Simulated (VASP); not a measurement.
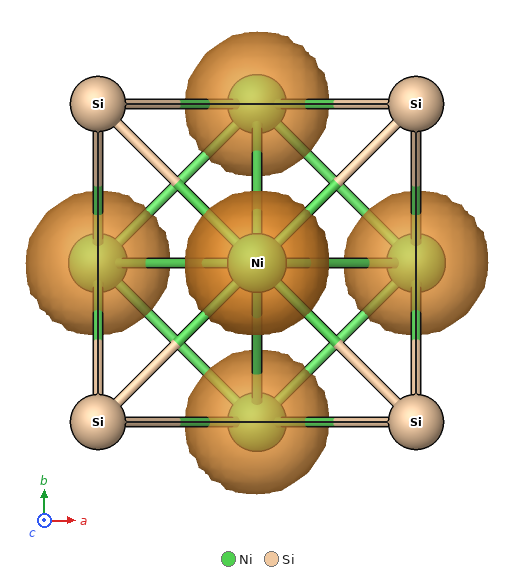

Figure. SiNi3. Isosurface of the valence pseudo-density at 0.8 e/Å³ (orange), seen along the c axis. Sticks mark near contacts.

Space group Pm-3m; computed pressure about −6 GPa in this cell; spin-polarised.

Theory: Kohn-Sham DFT of a periodic cell, PBE, VASP PAW PBE potentials, recommended (VASP 6.6.1).

The density is the valence pseudo-density of a PAW calculation; it isn't the true density close to the nuclei.

```cif
data_structure
_symmetry_space_group_name_H-M 'P 1'
_symmetry_Int_Tables_number 1
_cell_length_a 3.5420
_cell_length_b 3.5420
_cell_length_c 3.5420
_cell_angle_alpha 90.000
_cell_angle_beta 90.000
_cell_angle_gamma 90.000
_cell_volume 44.44
loop_
_atom_site_label
_atom_site_type_symbol
_atom_site_fract_x
_atom_site_fract_y
_atom_site_fract_z
_atom_site_occupancy
Ni1 Ni 0.50000 0.50000 0.00000 1
Ni2 Ni 0.50000 0.00000 0.50000 1
Ni3 Ni 0.00000 0.50000 0.50000 1
Si1 Si 0.00000 0.00000 0.00000 1
```

**Which contacts does the surface bridge?**

At this value the density breaks into separate islands; it holds about 60 % of the electrons treated as valence. It bridges none of the near contacts. It is pinched off along the shortest Ni–Ni (2.50 Å) and Si–Ni (2.50 Å) contacts. On the grid the lowest density along these lines, outside the cores, is 0.31 e/Å³ (Ni–Ni, 2.50 Å) and 0.34 e/Å³ (Si–Ni, 2.50 Å).

The PBE single point behind this (4 atoms in its input) took 49 s of wall time on one MPI rank of AMD EPYC 9R45 (Zen 5). Launch command: `mpirun -np 1 vasp_std > vasp.out`. The host was shared with other jobs.
